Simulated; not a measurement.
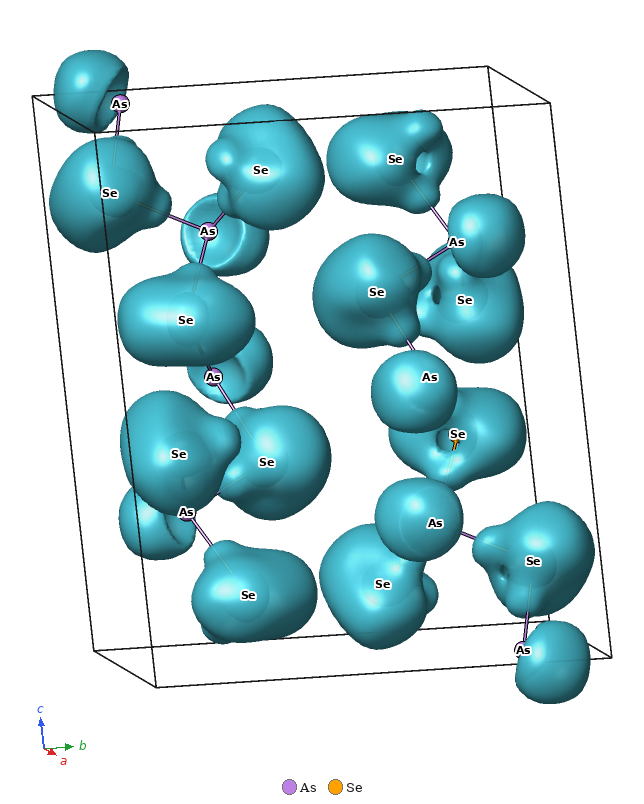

*As₂Se₃. Isosurface of the electron localisation function at 0.65 (cyan), seen slightly off an axis. Core shells and regions of very low density are left out. Sticks mark near contacts.*

Space group P2₁/c; a cell that goes back to a database of computed crystals (as listed there, or changed since), not necessarily the ambient phase; started from the database_14 prototype, which need not be the ambient phase.

All numbers below come from DFT PBE, scalar-relativistic, plane waves, PAW.

In a PAW calculation such maps are meaningful between the atoms, not at the nuclei.

```xyz
20
Lattice="4.5239 0.0000 -0.0072 0.0000 10.9872 0.0000 -4.4451 0.0000 12.1068" Properties=species:S:1:pos:R:3 pbc="T T T"
As    0.3971    2.1164    3.1765
As    1.9042    7.6100    2.8697
As   -0.3183    8.8709    8.9231
As   -1.8254    3.3773    9.2299
As   -1.8248    3.4983    5.8237
As    4.1262    8.9920    0.2225
As    1.9036    7.4889    6.2759
As   -4.0474    1.9953   11.8772
Se    2.0085    1.3863    4.8752
Se    0.2928    6.8799    1.1710
Se   -1.9297    9.6010    7.2245
Se   -0.2140    4.1074   10.9286
Se   -0.2539    4.2625    4.0950
Se    2.5553    9.7561    1.9512
Se    0.3327    6.7247    8.0047
Se   -2.4765    1.2311   10.1484
Se    1.8167    3.1272    1.4390
Se    0.4846    8.6208    4.6072
Se   -1.7379    7.8601   10.6606
Se   -0.4058    2.3664    7.4925
```

Q: Describe the localisation domains.

A: The ELF exceeds this value in twelve regions on Se in which the atom's valence shell and bonds are merged and eight lobes on As, pointing away from the bonds (lone pairs), counted in one cell of 20 atoms. Regions shared between cells count once.

Values along some short contacts:
As–Se (2.41 Å): the ELF peaks at about 0.75 between the atoms. As–Se (2.46 Å): the ELF peaks at about 0.75 between the atoms.

Q: Metal or insulator at this level of theory?

A: It is gapped, with a Kohn–Sham gap of 1.5 eV at the computed k-points (the band edges may lie off the mesh, which would make the gap smaller).

The PBE cell relaxation behind this (20 atoms in its input) took 64 s (wall time) on 4 threads of AMD EPYC 9R45 (Zen 5), with a peak memory of 4.4 GiB. Launch command: `dft run input.yaml --threads 4 --pin off --max-ram 10240MiB --backend cpu --events-out ev --progress --plain --runs-dir out`. The host was shared, so the time is rough. The program was a development build.
